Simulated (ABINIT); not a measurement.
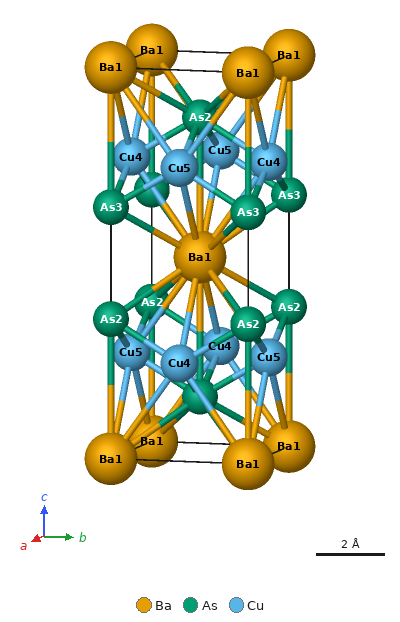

**Figure 1.** The structure (ball-and-stick view of the cell 2 times as large as that of the calculation, set on its symmetry axes, seen slightly off an axis; atoms are numbered from 1 in the order of the input).

BaCu2As2: positron calculation (part 1 of 2)

BaCu2As2 (I4/mmm, 5 atoms in the cell), computed with Kohn-Sham DFT of a periodic cell, PBEsol, JTH PAW PBE v2.0, no spin polarisation (ABINIT 10.8.3).

The structure derives from a Materials Project entry.

Input file
```
ndtset 2

pp_dirpath "./"
pseudos "Ba.GGA_PBE-JTH.xml, As.GGA_PBE-JTH.xml, Cu.GGA_PBE-JTH.xml"

acell 3*1.0
rprim
    -3.9997806009     3.9997806009    11.0235544725
     3.9997806009    -3.9997806009    11.0235544725
     3.9997806009     3.9997806009   -11.0235544725
ntypat 3
znucl 56 33 29
natom 5
typat 1 2 2 3 3
xred
            0.0            0.0            0.0
   0.3568602000   0.3568602000            0.0
   0.6431398000   0.6431398000            0.0
            3/4            1/4            1/2
            1/4            3/4            1/2

ecut 22.0
pawecutdg 44.0

ixc -116133

nstep 80

iomode 3
prteig 0
prtebands 0
prtwf 0

kptopt1 1
ngkpt1 6 6 6
nshiftk1 1
shiftk1 0.0 0.0 0.0
nband1 47
occopt1 3
tsmear1 0.2 eV
tolvrs1 1.0e-10
prtden1 1

positron2 1
ixcpositron2 11
getden2 1
kptopt2 0
nkpt2 1
kpt2 0.0 0.0 0.0
nband2 1
occopt2 2
occ2 1.0
posocc2 1.0
toldfe2 1.0e-7
nline2 10
nnsclo2 2
optforces2 0
optstress2 0
prtden2 0
```

Run on 1 thread of Arm Neoverse V2, 24 GiB of memory available, shared host.

Launched with:
```bash
abinit run.abi > log 2>&1
```

What the program printed
```
.Version 10.8.3 of ABINIT
 DATASET    1 : space group I4/m m m (#139); Bravais tI (body-center tetrag.)
================================================================================
 Values of the parameters that define the memory need for DATASET  1.
     intxc =       0    ionmov =       0      iscf =      17    lmnmax =      18
     lnmax =       6     mgfft =      54  mpssoang =       3    mqgrid =    3001
     natom =       5  nloc_mem =       2    nspden =       1   nspinor =       1
    nsppol =       1      nsym =      16    n1xccc =       1    ntypat =       3
    occopt =       3   xclevel =       2
       mpw =        3506          nfft =      157464          nkpt =          30
 PAW method is used; the additional fine FFT grid is defined by:
   mgfftf=        75    nfftf =    421875
================================================================================
================================================================================

 DATASET    2 : space group I4/m m m (#139); Bravais tI (body-center tetrag.)
================================================================================
 Values of the parameters that define the memory need for DATASET  2.
     intxc =       0    ionmov =       0      iscf =      17    lmnmax =      18
     lnmax =       6     mgfft =      54  mpssoang =       3    mqgrid =    3001
     natom =       5  nloc_mem =       2    nspden =       1   nspinor =       1
    nsppol =       1      nsym =      16    n1xccc =       1    ntypat =       3
    occopt =       2   xclevel =       2
       mpw =        1738          nfft =      157464          nkpt =           1
 PAW method is used; the additional fine FFT grid is defined by:
   mgfftf=        75    nfftf =    421875
================================================================================
================================================================================

--------------------------------------------------------------------------------
------------- Echo of variables that govern the present computation ------------
--------------------------------------------------------------------------------
 -outvars: echo values of preprocessed input variables --------
            acell      1.0000000000E+00  1.0000000000E+00  1.0000000000E+00 Bohr
              amu      1.37327000E+02  7.49215900E+01  6.35460000E+01
             ecut      2.20000000E+01 Hartree
           getden1          0
           getden2          1
              ixc     -116133
      ixcpositron1          1
      ixcpositron2         11
           jdtset        1    2
           kptopt1          1
           kptopt2          0
         kptrlatt        6    0    0      0    6    0      0    0    6
          kptrlen1     4.79973672E+01
          kptrlen2     3.00000000E+01
            natom           5
            nband1         47
            nband2          1
           ndtset           2
            ngfft          54      54      54
          ngfftdg          75      75      75
             nkpt1         30
             nkpt2          1
            nline1          4
            nline2         10
           nnsclo1          0
           nnsclo2          2
            nstep          80
             nsym          16
           ntypat           3
           occopt1          3
           occopt2          2
        optforces1          2
        optforces2          0
        optstress1          1
        optstress2          0
        pawecutdg      4.40000000E+01 Hartree
         positron1          0
         positron2          1
           prtden1          1
           prtden2          0
        prtebands           0
           prteig           0
            prtwf           0
            rprim     -3.9997806009E+00  3.9997806009E+00  1.1023554473E+01
                       3.9997806009E+00 -3.9997806009E+00  1.1023554473E+01
                       3.9997806009E+00  3.9997806009E+00 -1.1023554473E+01
           shiftk1     0.00000000E+00  0.00000000E+00  0.00000000E+00
           shiftk2     5.00000000E-01  5.00000000E-01  5.00000000E-01
          spgroup         139
           toldfe1     0.00000000E+00 Hartree
           toldfe2     1.00000000E-07 Hartree
           tolvrs1     1.00000000E-10
           tolvrs2     0.00000000E+00
           tsmear1     7.34986444E-03 Hartree
           tsmear2     1.00000000E-02 Hartree
            typat      1  2  2  3  3
           useylm           1
           xangst      0.0000000000E+00  0.0000000000E+00  0.0000000000E+00
                      -1.5400853482E-16  1.7918248052E-16  4.1634264350E+00
                       7.1772584474E-17 -2.6403651756E-17  7.5034011771E+00
                       6.4449003764E-21  2.1165927412E+00  2.9167069030E+00
                       2.1165927412E+00 -1.1750094465E-16  2.9167069030E+00
            xcart      0.0000000000E+00  0.0000000000E+00  0.0000000000E+00
                      -2.9103395185E-16  3.3860581474E-16  7.8677357075E+00
                       1.3563052800E-16 -4.9895670542E-17  1.4179373237E+01
                       1.2179096620E-20  3.9997806009E+00  5.5117772362E+00
                       3.9997806009E+00 -2.2204460493E-16  5.5117772362E+00
             xred      0.0000000000E+00  0.0000000000E+00  0.0000000000E+00
                       3.5686020000E-01  3.5686020000E-01  5.9468090416E-18
                       6.4313980000E-01  6.4313980000E-01  1.0717445032E-17
                       7.5000000000E-01  2.5000000000E-01  5.0000000000E-01
                       2.5000000000E-01  7.5000000000E-01  5.0000000000E-01
            znucl       56.00000   33.00000   29.00000

================================================================================

 chkinp: Checking input parameters for consistency, jdtset=   1.

 chkinp: Checking input parameters for consistency, jdtset=   2.

================================================================================
== DATASET  1 ==================================================================

--- !DatasetInfo
iteration_state: {dtset: 1, }
dimensions: {natom: 5, nkpt: 30, mband: 47, nsppol: 1, nspinor: 1, nspden: 1, mpw: 3506, }
cutoff_energies: {ecut:  22.0, pawecutdg:  44.0, }
electrons: {nelect:   7.80000000E+01, charge:   0.00000000E+00, occopt:   3.00000000E+00, tsmear:   7.34986444E-03, }
meta: {optdriver: 0, ionmov: 0, optcell: 0, iscf: 17, paral_kgb: 0, }
...

 Real(R)+Recip(G) space primitive vectors, cartesian coordinates (Bohr,Bohr^-1):
 R(1)= -3.9997806  3.9997806 11.0235545  G(1)=  0.0000000  0.1250069  0.0453574
 R(2)=  3.9997806 -3.9997806 11.0235545  G(2)=  0.1250069  0.0000000  0.0453574
 R(3)=  3.9997806  3.9997806-11.0235545  G(3)=  0.1250069  0.1250069  0.0000000
 Unit cell volume ucvol=  7.0543009E+02 bohr^3
 Angles (23,13,12)=  1.42332896E+02  1.42332896E+02  5.43276659E+01 degrees

 Coarse grid specifications (used for wave-functions):

 getcut: wavevector=  0.0000  0.0000  0.0000  ngfft=  54  54  54
         ecut(hartree)=     22.000   => boxcut(ratio)=   2.06534

 Fine grid specifications (used for densities):

 getcut: wavevector=  0.0000  0.0000  0.0000  ngfft=  75  75  75
         ecut(hartree)=     44.000   => boxcut(ratio)=   2.00053

--- Pseudopotential description ------------------------------------------------
- pspini: atom type   1  psp file is ./Ba.GGA_PBE-JTH.xml
 Pseudopotential format is: paw10
 basis_size (lnmax)=  6 (lmn_size= 18), orbitals=   0   0   1   1   2   2
 Spheres core radius: rc_sph= 2.31518568
 Shapefunction is SIN type: shapef(r)=[sin(pi*r/rshp)/(pi*r/rshp)]**2
 Radius for shape functions =  1.90897922
 Compensation charge density is not taken into account in XC energy/potential

- pspini: atom type   2  psp file is ./As.GGA_PBE-JTH.xml
 Pseudopotential format is: paw10
 basis_size (lnmax)=  6 (lmn_size= 18), orbitals=   0   0   1   1   2   2
 Spheres core radius: rc_sph= 2.10391912
 Shapefunction is BESSEL type: shapef(r,l)=aa(1,l)*jl(q(1,l)*r)+aa(2,l)*jl(q(2,l)*r)
 Radius for shape functions =  1.70360438
 Compensation charge density is not taken into account in XC energy/potential

- pspini: atom type   3  psp file is ./Cu.GGA_PBE-JTH.xml
 Pseudopotential format is: paw10
 basis_size (lnmax)=  6 (lmn_size= 18), orbitals=   0   0   1   1   2   2
 Spheres core radius: rc_sph= 2.00090475
 Shapefunction is SIN type: shapef(r)=[sin(pi*r/rshp)/(pi*r/rshp)]**2
 Radius for shape functions =  1.80603571
 Compensation charge density is not taken into account in XC energy/potential

   1.42724070E+04                                ecore*ucvol(ha*bohr**3)
--------------------------------------------------------------------------------

================================================================================

--- !BeginCycle
iteration_state: {dtset: 1, }
solver: {iscf: 17, nstep: 80, nline: 4, wfoptalg: 10, }
tolerances: {tolvrs: 1.00E-10, }
...

     iter   Etot(hartree)      deltaE(h)  residm     nres2
 ETOT  1  -643.05450435220    -6.431E+02 4.179E+01 1.136E+02
 ETOT  2  -649.50244075081    -6.448E+00 6.241E-02 1.217E+02
 ETOT  3  -649.34881951023     1.536E-01 6.473E-02 1.831E+01
 ETOT  4  -649.33698820757     1.183E-02 1.834E-02 3.044E+00
 ETOT  5  -649.33354479764     3.443E-03 8.529E-03 8.563E-01
 ETOT  6  -649.33202930708     1.515E-03 4.801E-03 2.367E-01
 ETOT  7  -649.33169005584     3.393E-04 2.057E-03 8.120E-03
 ETOT  8  -649.33168266368     7.392E-06 1.321E-03 6.217E-04
 ETOT  9  -649.33168203712     6.266E-07 2.062E-03 5.993E-04
 ETOT 10  -649.33168176999     2.671E-07 8.689E-04 9.953E-05
 ETOT 11  -649.33168174335     2.664E-08 1.326E-03 1.979E-06
 ETOT 12  -649.33168176047    -1.712E-08 7.436E-04 1.552E-06
 ETOT 13  -649.33168175808     2.389E-09 1.223E-03 4.186E-08
 ETOT 14  -649.33168175808     1.478E-12 5.544E-04 1.187E-08
 ETOT 15  -649.33168175807     3.979E-12 8.721E-04 1.471E-09
 ETOT 16  -649.33168175807     2.046E-12 3.655E-04 1.198E-09
 ETOT 17  -649.33168175807    -7.958E-13 5.204E-04 8.420E-11

 At SCF step   17       nres2   =  8.42E-11 < tolvrs=  1.00E-10 =>converged.

 Cartesian components of stress tensor (hartree/bohr^3)
  sigma(1 1)=  9.98643220E-05  sigma(3 2)=  0.00000000E+00
  sigma(2 2)=  9.98643220E-05  sigma(3 1)=  0.00000000E+00
  sigma(3 3)=  8.16877857E-05  sigma(2 1)=  0.00000000E+00

--- !ResultsGS
iteration_state: {dtset: 1, }
comment   : Summary of ground state results
lattice_vectors:
- [ -3.9997806,   3.9997806,  11.0235545, ]
- [  3.9997806,  -3.9997806,  11.0235545, ]
- [  3.9997806,   3.9997806, -11.0235545, ]
lattice_lengths: [  12.39013,   12.39013,   12.39013, ]
lattice_angles: [142.333, 142.333,  54.328, ] # degrees, (23, 13, 12)
lattice_volume:   7.0543009E+02
convergence: {deltae: -7.958E-13, res2:  8.420E-11, residm:  5.204E-04, diffor: null, }
etotal    :  -6.49331682E+02
entropy   :   0.00000000E+00
fermie    :   1.92762496E-01
cartesian_stress_tensor: # hartree/bohr^3
- [  9.98643220E-05,   0.00000000E+00,   0.00000000E+00, ]
- [  0.00000000E+00,   9.98643220E-05,   0.00000000E+00, ]
- [  0.00000000E+00,   0.00000000E+00,   8.16877857E-05, ]
pressure_GPa:  -2.7599E+00
xred      :
- [  0.0000E+00,   0.0000E+00,   0.0000E+00, Ba]
- [  3.5686E-01,   3.5686E-01,   5.9468E-18, As]
- [  6.4314E-01,   6.4314E-01,   1.0717E-17, As]
- [  7.5000E-01,   2.5000E-01,   5.0000E-01, Cu]
- [  2.5000E-01,   7.5000E-01,   5.0000E-01, Cu]
cartesian_forces: # hartree/bohr
- [  1.57780835E-31,  -8.67361738E-20,  -2.86245569E-31, ]
- [  3.90721070E-19,  -5.63376842E-19,   1.95482775E-03, ]
- [ -3.90721070E-19,   8.23585363E-19,  -1.95482775E-03, ]
- [ -9.30906928E-30,  -8.67361738E-20,  -4.37905770E-47, ]
- [  8.83572678E-30,  -8.67361738E-20,   8.58736707E-31, ]
force_length_stats: {min:   8.67361738E-20, max:   1.95482775E-03, mean:   7.81931100E-04, }
...

 Integrated electronic density in atomic spheres:
 ------------------------------------------------
 Atom  Sphere_radius  Integrated_density
    1        2.31519          6.50243742
    2        2.10392         12.64785577
    3        2.10392         12.64785577
    4        2.00090         17.33572683
    5        2.00090         17.33572683

================================================================================

 ----iterations are completed or convergence reached----

 Mean square residual over all n,k,spin=   93.255E-08; max=  52.040E-05
 reduced coordinates (array xred) for    5 atoms
       0.000000000000      0.000000000000      0.000000000000
       0.356860200000      0.356860200000      0.000000000000
       0.643139800000      0.643139800000      0.000000000000
       0.750000000000      0.250000000000      0.500000000000
       0.250000000000      0.750000000000      0.500000000000
 rms dE/dt=  1.3629E-02; max dE/dt=  2.1549E-02; dE/dt below (all hartree)
    1       0.000000000000      0.000000000000      0.000000000000
    2      -0.021549150189     -0.021549150189      0.021549150189
    3       0.021549150189      0.021549150189     -0.021549150189
    4      -0.000000000000      0.000000000000      0.000000000000
    5      -0.000000000000      0.000000000000     -0.000000000000

 cartesian coordinates (angstrom) at end:
    1      0.00000000000000     0.00000000000000     0.00000000000000
    2     -0.00000000000000     0.00000000000000     4.16342643501053
    3      0.00000000000000    -0.00000000000000     7.50340117706425
    4      0.00000000000000     2.11659274117227     2.91670690301869
    5      2.11659274117227    -0.00000000000000     2.91670690301869
```

The ABINIT run behind this (5 atoms in its input) took 6.9 min of wall time on one thread of Arm Neoverse V2. The machine was shared with other jobs, which can slow a run.
